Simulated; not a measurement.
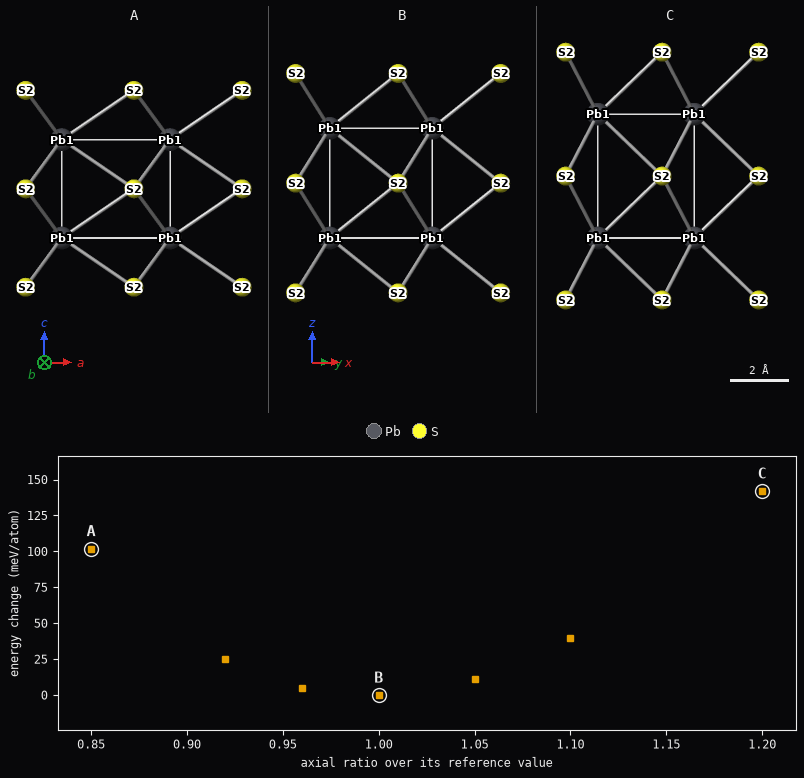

A scan of crystalline PbS (P-6m2): the ratio of the cell's length along z to its lengths across, counted as 1 for the reference, is changed at fixed volume (a c/a path), with the atoms kept at their fractional coordinates. x, y and z are the Cartesian axes of the input. The lettered frames are marked on the plot. Style: ball-and-stick. Shown: the cell of the calculation, along the b axis.

All numbers below come from an electronic-structure code, DFT PBEsol, scalar-relativistic, plane waves, PAW. Set-up: plane-wave cutoff 420 eV; k-point mesh 15 × 15 × 14; occupations gaussian; smearing width 0.15 eV; no spin polarisation. Energies (free energies at the smearing named) are counted from the cell as listed in its source, which wasn't relaxed.

Question: What does the scan show?

Answer: Of the computed points the lowest is at the relative ratio 1.00, 0.0 meV/atom. The unrelaxed reference is under a pressure of −2.9 GPa. The distortion keeps the space group P-6m2. At the relative ratio 1.20 the cell of the drawing goes a 4.090 → 3.849 Å, b 4.090 → 3.849 Å, c 3.788 → 4.278 Å.

Run times: 7 of the runs behind this (PBEsol single point; inputs of 2 atoms) needed 11 to 12 s of wall time each (median 11 s), on one thread (processor not recorded). Launch command: `dft run input.yaml --threads 1 --pin off --max-ram 1228MiB --backend cpu --events-out ev --progress --plain --runs-dir out`. The program was a development build.
